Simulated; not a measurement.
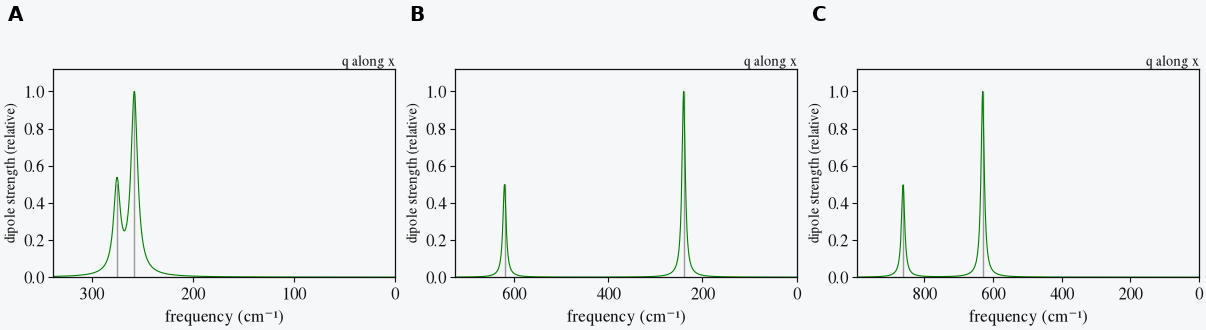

Each panel shows the polar optical modes, transverse and longitudinal, approaching the zone centre along x for one of these solids: AlN, F-43m (No. 216), 10.7 Å³/atom; GaAs, F-43m (No. 216), 23.0 Å³/atom; HfO₂, Fm-3m (No. 225), 10.7 Å³/atom.

Calculation: optical phonons of an insulator on the approach to the zone centre along x, y and z with the field of polar modes, imaginary frequencies are negative; plane waves with PAW datasets. Level: PBEsol, no spin polarisation.

> Which panel belongs to which solid?

A is GaAs (strongest line at 257.7, highest clear line at 274.9 cm⁻¹); B is HfO₂ (strongest line at 239.8, highest clear line at 619.8 cm⁻¹); C is AlN (strongest line at 630.1, highest clear line at 862.2 cm⁻¹).

For GaAs, limits of the calculation: a crossing between the sampled k points may be missed; response not fully shown to be converged on the k mesh.

Cost: 3 timed runs behind this (PBEsol phonon) took 8.8 s to 3.2 min of wall time each, on one thread of AMD EPYC 9R45 (Zen 5) or Intel Xeon Platinum 8259CL (Skylake/Cascade Lake). The hosts were shared with other jobs. The program was a development build.
